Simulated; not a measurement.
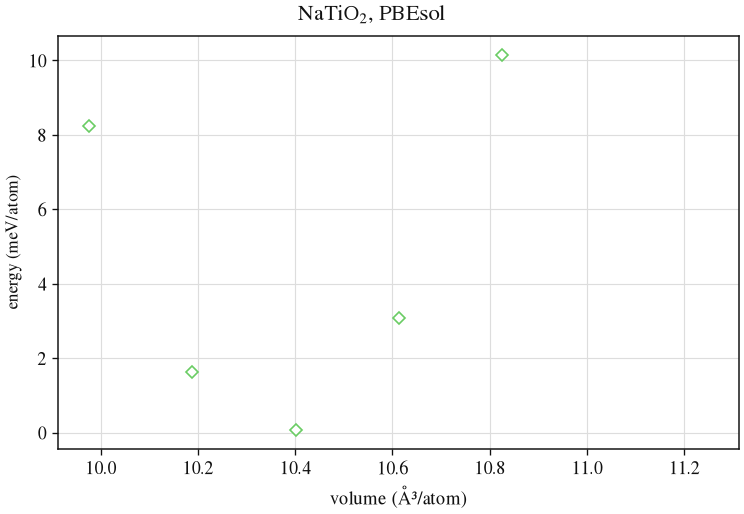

The picture above shows the energy against volume for NaTiO₂, space group R-3m (No. 166).

The given structure:
```
CELL_PARAMETERS angstrom
1.50659 0.86983 5.39905
-1.50659 0.86983 5.39905
0.00000 -1.73966 5.39905
ATOMIC_POSITIONS crystal
Ti 0.50000 0.50000 0.50000
Na 0.00000 0.00000 0.00000
O 0.23620 0.23620 0.23620
O 0.76380 0.76380 0.76380
```

How it was computed, with an electronic-structure code: all-electron LAPW DFT, no spin polarisation; energies at scaled volumes of the given cell, shape and fractions fixed, counted from the fit's minimum, third-order Birch-Murnaghan fit. Level: PBEsol.

k mesh 10×10×10; occupations Fermi–Dirac; smearing width 0.05 eV; potentials all electron LAPW, scalar relativistic; program settings basis error eV/atom 0.001.

The points at volume 11.04 Å³/atom and 11.25 Å³/atom are left out of the plot. What values does the calculation give there?

```
volume (Å³/atom)  energy (meV/atom)
           11.04              20.86
           11.25              34.85
```

Caveats: the atomic fractions, and in a volume scan the shape, are frozen while scaling, which makes layered, chain and framework solids too stiff.

Time and hardware: the PBEsol equation of state behind this (4 atoms in its input) needed 4.7 min of wall time on 2 threads of Arm Neoverse V1. The host was shared, and the program was a development build.
